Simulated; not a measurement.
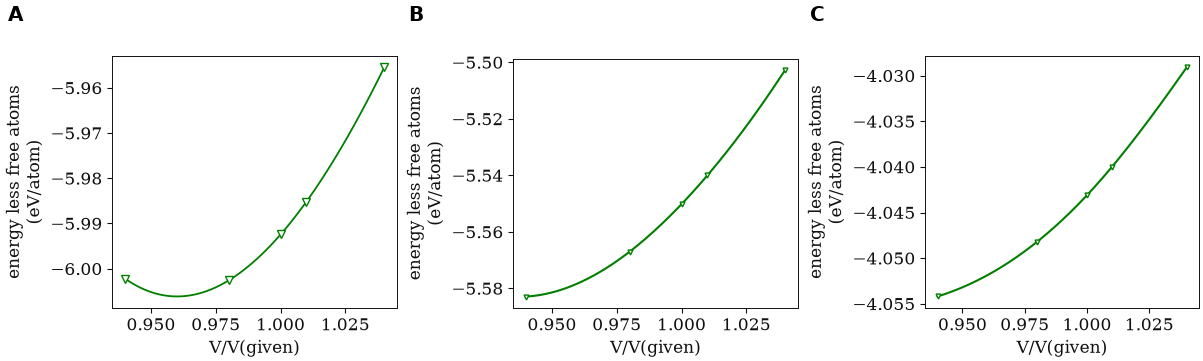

Each panel shows the energy less free atoms against V/V(given) for one of these solids: Cu₃Pt, Pm-3m (No. 221), 12.8 Å³/atom; Li₂Se, Fm-3m (No. 225), 18.0 Å³/atom; LuPd₃, Pm-3m (No. 221), 16.4 Å³/atom.

Computed with an electronic-structure code: periodic Kohn-Sham DFT of a crystal at fixed atoms, scaled to the stated factor times the given cell; pressure positive in compression, energy less spherical unpolarised free atoms. Level: LDA.

Match the panels to the solids.

Answer. A is LuPd₃ (energy less free atoms from −6.0026 eV/atom to −5.9555 eV/atom, V0 15.7 Å³/atom, B0 176 GPa); B is Cu₃Pt (energy less free atoms from −5.5829 eV/atom to −5.5027 eV/atom); C is Li₂Se (energy less free atoms from −4.0542 eV/atom to −4.0291 eV/atom).

For Cu₃Pt, limits of the calculation: no spin-orbit coupling on heavy atoms; the volumes run don't bracket the minimum of the energy, so any equilibrium value is extrapolated.

For Li₂Se, limits of the calculation: the volumes run don't bracket the minimum of the energy, so any equilibrium value is extrapolated.

For LuPd₃, limits of the calculation: no spin-orbit coupling on heavy atoms.

Time and hardware: 15 timed runs behind this (inputs of 3 to 4 atoms) needed 6 s to 3.1 min of wall time each (median 66 s), on one thread of Arm Neoverse V1 or Arm Neoverse V2. The hosts were shared, so the times are rough. The program was a development build.
